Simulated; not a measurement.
Zr$_{8}$O$_{15}$ and related structures: several calculations on one system

**1. Relaxation**

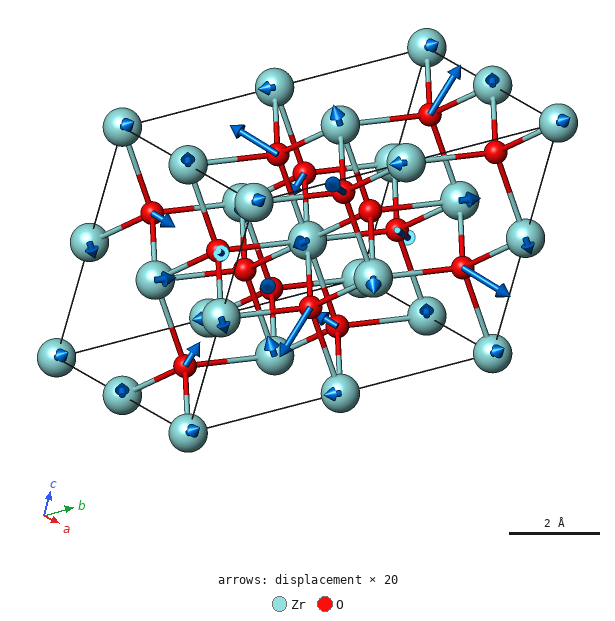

This is a relaxation of a defect cell of composition Zr$_{8}$O$_{15}$. The starting structure is drawn; blue arrows show the displacements, magnified 20 times.

Style: ball-and-stick. Shown: the cell of the calculation, slightly off an axis.

Computed with DFT, PBE, plane-wave PAW, default files, scalar-relativistic. (plane-wave cutoff 420 eV; k-point mesh 3 × 3 × 3; occupations fermi dirac; smearing width 0.01 eV; collinear spin; atoms relaxed in a fixed cell; force threshold 0.03 eV/Å; at most 40 steps)

What happened in the run?

The energy falls by 0.161 eV per cell of the calculation in 3 accepted moves (4 points after the start). Largest force component: 0.67 eV/Å at the start, 0.019 eV/Å at the end. 1 step only repeated the SCF at the same geometry. The largest moves, 0.066 Å, are those of O atoms. By element the largest moves are O 0.066 Å, Zr 0.026 Å. The lattice vectors keep their values. Some distances before and after: O–Zr 2.195 → 2.243 Å, O–Zr 2.195 → 2.150 Å, O–Zr 2.195 → 2.221 Å. The program noted that the starting moments weren't kept. The run took 110 s on 1 thread of Arm Neoverse V2 (shared host), peak memory 0.8 GiB.

Limits of the set-up: the periodic images lie only 7.2 Å apart, so the values are limited by the cell's size.

**2. Relaxation**

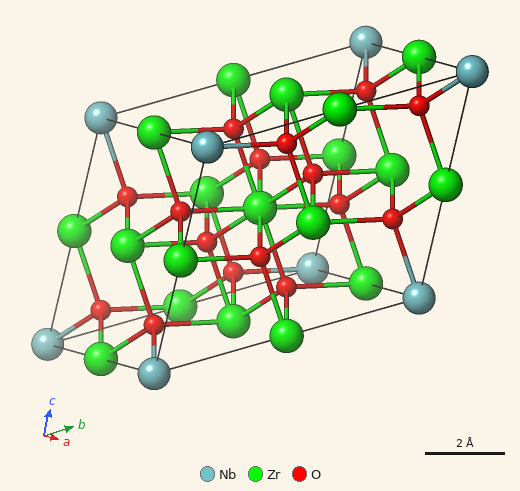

This is the input geometry for a relaxation of a defect cell of composition Zr7NbO16 (cell charge +1). A ball-and-stick model of the cell of the calculation, seen slightly off an axis.

Method: DFT, PBE, plane-wave PAW, default files, scalar-relativistic.

The input:
```yaml
crystal:
  lattice:
    - [0.0, 5.07, 5.07]
    - [5.07, 0.0, 5.07]
    - [5.07, 5.07, 0.0]
  atoms:
    - { symbol: Nb, position: [0.0, 0.0, 0.0] }
    - { symbol: Zr, position: [0.0, 0.0, 0.5] }
    - { symbol: Zr, position: [0.0, 0.5, 0.0] }
    - { symbol: Zr, position: [0.0, 0.5, 0.5] }
    - { symbol: Zr, position: [0.5, 0.0, 0.0] }
    - { symbol: Zr, position: [0.5, 0.0, 0.5] }
    - { symbol: Zr, position: [0.5, 0.5, 0.0] }
    - { symbol: Zr, position: [0.5, 0.5, 0.5] }
    - { symbol: O, position: [0.125, 0.125, 0.125] }
    - { symbol: O, position: [0.125, 0.125, 0.625] }
    - { symbol: O, position: [0.125, 0.625, 0.125] }
    - { symbol: O, position: [0.125, 0.625, 0.625] }
    - { symbol: O, position: [0.625, 0.125, 0.125] }
    - { symbol: O, position: [0.625, 0.125, 0.625] }
    - { symbol: O, position: [0.625, 0.625, 0.125] }
    - { symbol: O, position: [0.625, 0.625, 0.625] }
    - { symbol: O, position: [0.375, 0.375, 0.375] }
    - { symbol: O, position: [0.375, 0.375, 0.875] }
    - { symbol: O, position: [0.375, 0.875, 0.375] }
    - { symbol: O, position: [0.375, 0.875, 0.875] }
    - { symbol: O, position: [0.875, 0.375, 0.375] }
    - { symbol: O, position: [0.875, 0.375, 0.875] }
    - { symbol: O, position: [0.875, 0.875, 0.375] }
    - { symbol: O, position: [0.875, 0.875, 0.875] }
total_charge: 1
kpoints:
  mp_grid: { grid: [3, 3, 3] }
scf:
  occupations: { method: fermi_dirac, width: 0.01 }
hamiltonian:
  xc: pbe
  pseudopotentials: { kind: paw }
output:
  forces: true
  stress: true
  populations: true
  efg:
    quadrupole_moments_barn: { Nb: -0.32, Zr: -0.176, O: -0.02558 }
    contact_densities: true
  write_density: true
  write_potential: true
  elf: true
  volumetric_format: npy
relax:
  f_tol: 0.03
  max_steps: 40
```

Run as
```bash
dft run input.yaml --threads 1 --pin off --max-ram 2560MiB --backend cpu --events-out ev --progress --plain --runs-dir out
```

**Where does the relaxation end?**

The largest moves, 0.068 Å, are those of 8 atoms (O9, O10, O11, O13 and others). O24 goes along [1 1 1]. Zr and Nb stay in place. The cell stays as it was. Near-neighbour distances that change, for instance: Nb1–O10 2.195 → 2.128 Å, Zr2–O10 2.195 → 2.219 Å, Zr2–O12 2.195 → 2.188 Å. Over 3 geometry steps the energy falls by 0.437 eV per cell of the calculation. Largest force component: 0.83 eV/Å at the start, 0.026 eV/Å at the end.

History of the run:

```csv
step,"E − E(0), meV/atom","largest force component, eV/Å"
0,0.00,0.8294
1,-16.79,0.2725
2,-18.19,0.0437
3,-18.21,0.0259
```

The end point in the same view:

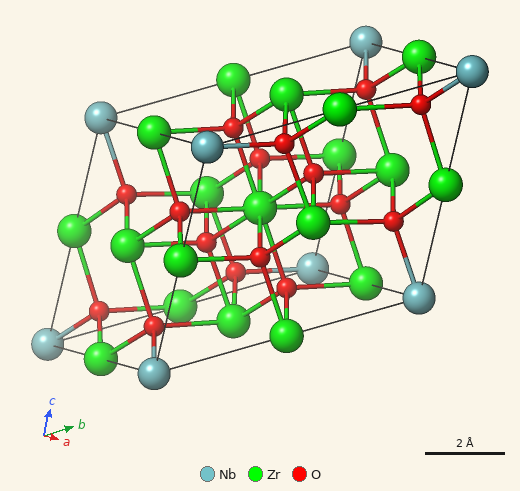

Limits of the set-up: the periodic images lie only 7.2 Å apart, so the values are limited by the cell's size; the cell is charged, on a uniform background, and energies carry no finite-size correction.

**3. Defect**

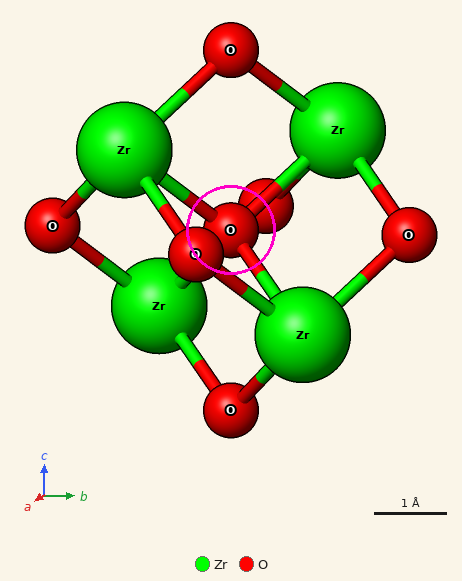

Perfect ZrO2. A ball-and-stick model of the atoms within 3.3 Å of one point, seen slightly off an axis.

These are results of DFT, PBE, plane-wave PAW, default files, scalar-relativistic, not measurements. Set-up: plane-wave cutoff 420 eV; k-point mesh 3 × 3 × 3; occupations fermi dirac; smearing width 0.01 eV; collinear spin. The axes drawn are those of the host's conventional cell.

An oxygen atom is taken out (a vacancy) at the ringed place, in charge state 0. The supercell has 24 sites, and the atoms are relaxed at the host's cell.

Predict the relaxed surroundings of the defect.

Answer. Around the empty O site the host had 4 Zr at 2.20 Å, 6 O at 2.54 Å; after relaxation the nearest atoms are 4 Zr at 2.17 Å, 6 O at 2.47 Å. Of the host's atoms, an oxygen atom moves furthest from its site, by 0.07 Å. The cell ends without a net magnetic moment. Relaxing the atoms from the host's sites lowers the energy by 0.16 eV.

The relaxed defect, seen from the same direction:

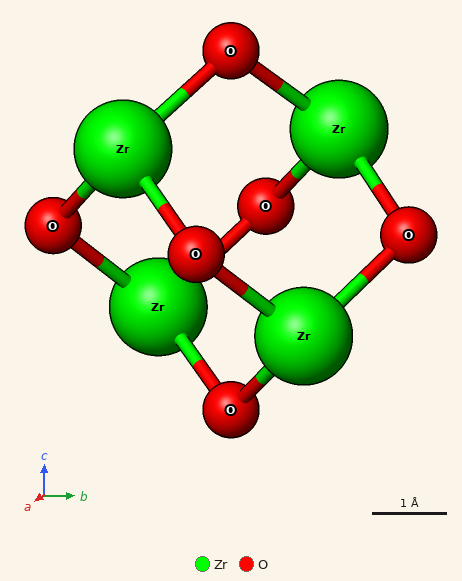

Limits of the set-up: the periodic images lie only 7.2 Å apart, so the values are limited by the cell's size.
